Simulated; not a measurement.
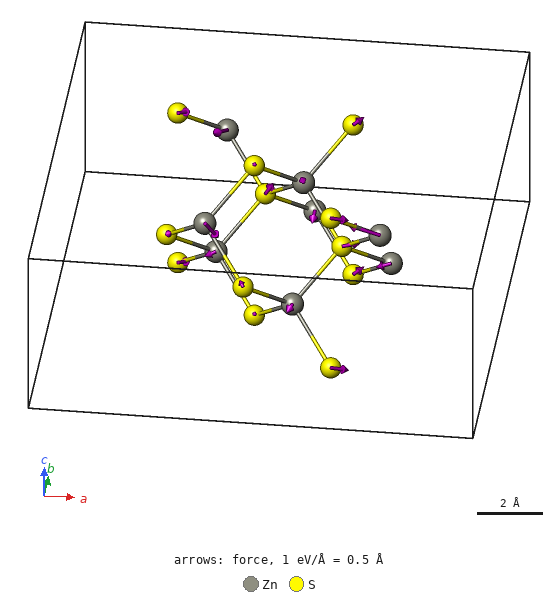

Starting geometry of a wire of composition ZnS with the computed forces as purple arrows. A ball-and-stick model of the cell of the calculation, with the vacuum cut short, seen from a free direction.

Case: wire along [0 0 1], 16 atoms a period.

All numbers below come from an electronic-structure code, DFT PBE, scalar-relativistic, plane waves, PAW.

The input:
```yaml
crystal:
  lattice:
    - [15.8, 0.0, 0.0]
    - [0.0, 16.1, 0.0]
    - [0.0, 0.0, 5.4429620548]
  atoms:
    - { symbol: Zn, position: [0.5430614087, 0.5422590222, 0.75], spin: 0.3 }
    - { symbol: S, position: [0.4569385913, 0.4577409778, 0.0], spin: 0.3 }
    - { symbol: Zn, position: [0.5430614087, 0.3732229335, 0.25], spin: 0.3 }
    - { symbol: Zn, position: [0.5430614087, 0.7112951108, 0.25], spin: 0.3 }
    - { symbol: S, position: [0.4569385913, 0.2887048892, 0.5], spin: 0.3 }
    - { symbol: S, position: [0.4569385913, 0.6267770665, 0.5], spin: 0.3 }
    - { symbol: Zn, position: [0.370815774, 0.5422590222, 0.25], spin: 0.3 }
    - { symbol: Zn, position: [0.7153070433, 0.5422590222, 0.25], spin: 0.3 }
    - { symbol: S, position: [0.2846929567, 0.4577409778, 0.5], spin: 0.3 }
    - { symbol: S, position: [0.629184226, 0.4577409778, 0.5], spin: 0.3 }
    - { symbol: Zn, position: [0.370815774, 0.3732229335, 0.75], spin: 0.3 }
    - { symbol: Zn, position: [0.370815774, 0.7112951108, 0.75], spin: 0.3 }
    - { symbol: Zn, position: [0.7153070433, 0.3732229335, 0.75], spin: 0.3 }
    - { symbol: S, position: [0.2846929567, 0.6267770665, 0.0], spin: 0.3 }
    - { symbol: S, position: [0.629184226, 0.2887048892, 0.0], spin: 0.3 }
    - { symbol: S, position: [0.629184226, 0.6267770665, 0.0], spin: 0.3 }
basis:
  ecutwfc: 420
kpoints:
  mp_grid: { grid: [1, 1, 6] }
hamiltonian:
  xc: pbe
scf:
  occupations: { method: gaussian, width: 0.05 }
  lower_state_search: "off"
output:
  forces: true
  stress: true
  eigenvalues: true
  populations: true
  write_density: true
  write_potential: true
  elf: true
  volumetric_format: npy
magnetization:
  spin_polarized: true
relax:
  adjacent_minimum: "off"
  f_tol: 0.02
  max_steps: 45
  cell: { fix: [a, b, alpha, beta, gamma], stress_tol: 0.03 }
```

Run as
```bash
dft run input.yaml --threads 4 --pin off --max-ram 9216MiB --backend cpu --events-out ev --progress --plain --runs-dir out
```

Is this structure relaxed? If not, where do the atoms go?

Answer. It isn't relaxed: the largest force vector, on Zn atoms, is 2.20 eV/Å. The final displacements follow the starting forces only in part (cosine between the two patterns 0.55). After 29 accepted moves (32 points after the start) the energy has fallen by 9.283 eV per cell of the calculation. Largest force component: 1.9 eV/Å at the start, 0.014 eV/Å at the end. The line search rejected the trial step at point 26 of the run, counted from 0. The SCF was repeated twice at an unchanged geometry on a basis and grid sized afresh for the cell, which shifted the energy by 60.3 meV per cell of the calculation at most. The largest move relative to the structure's centre is that of S2, 1.95 Å. Largest moves by element: S 1.95 Å, Zn 1.81 Å. Along the periodic axis the drawn cell goes c 5.443 → 6.346 Å (+16.6 %). Some distances before and after: Zn1–S2 2.357 → 5.678 Å, S5–Zn13 4.513 → 2.278 Å, S6–Zn7 2.357 → 4.328 Å, S10–Zn13 2.357 → 2.278 Å. New near contacts form: S5–Zn13 (4.51 → 2.28 Å), S9–Zn12 (4.51 → 2.28 Å), Zn4–S14 (4.51 → 2.28 Å), Zn8–S15 (4.51 → 2.28 Å). Near contacts open: S6–Zn7 (2.36 → 4.33 Å), Zn1–S2 (2.36 → 5.68 Å), Zn3–S10 (2.36 → 4.33 Å). Bond angles that change, for instance: S5–Zn11–S9 109.5° → 127.8°, Zn1–S10–Zn13 109.5° → 93.3°, S10–Zn8–S16 109.5° → 116.1°. The program noted that the starting moments weren't kept. Cost: 8.6 min on 4 threads of AMD EPYC 9R45 96-Core Processor (Zen 5), with other jobs on the host, peak memory 3.4 GiB.
